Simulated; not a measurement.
Read the following structure.

```
Sr
1.0
     4.56860    0.00000    0.00000
    -2.28430    3.95652    0.00000
     0.00000    0.00000    7.05000
Sr
2
Direct
  0.33333 0.66667 0.25000
  0.66667 0.33333 0.75000
```

### Say what kind of structure these coordinates give.

The element is strontium. Space group P6_3/mmc (No. 194), lattice primitive hexagonal. Structure type: hexagonal close-packed (Mg type). The cell holds two atoms. Around each Sr lie twelve Sr in an anticuboctahedral arrangement at 4.40 to 4.57 Å. The bonds build a three-dimensional framework.

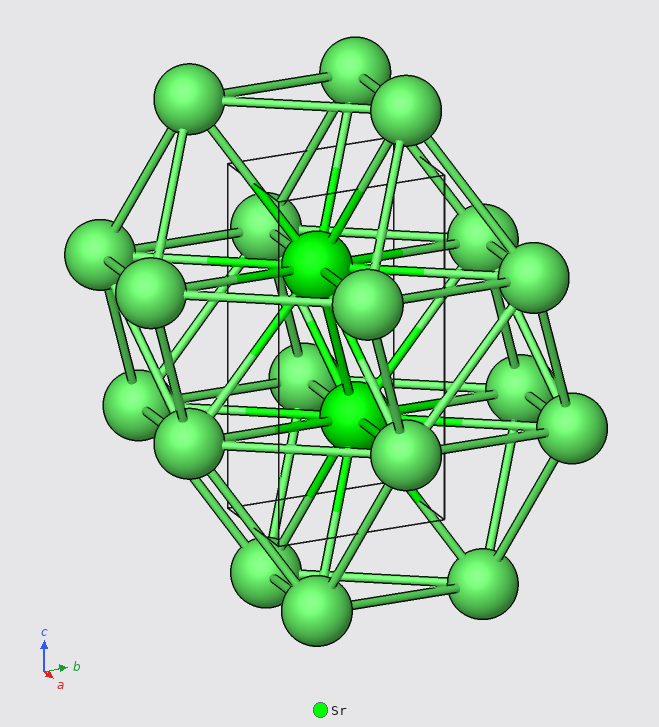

Shown here is a ball-and-stick view of the crystal, taken slightly off an axis. The parallelepiped is the conventional unit cell. Outside the box, the atoms bonded to those within are drawn, in fainter colours. Colours: strontium green.

The model was built from a structure as deposited in the Crystallography Open Database. The cell was then strained or its atoms displaced on purpose. An electronic-structure calculation with the program was run on it.

The PBEsol single point behind this (2 atoms in its input) took 19 s of wall time on one thread of Arm Neoverse V1, with a peak memory of 0.45 GiB. Launch command: `dft run input.yaml --threads 1 --pin off --max-ram 2560MiB --backend cpu --events-out ev --progress --plain --runs-dir out`. The host was shared, and the program was a development build.
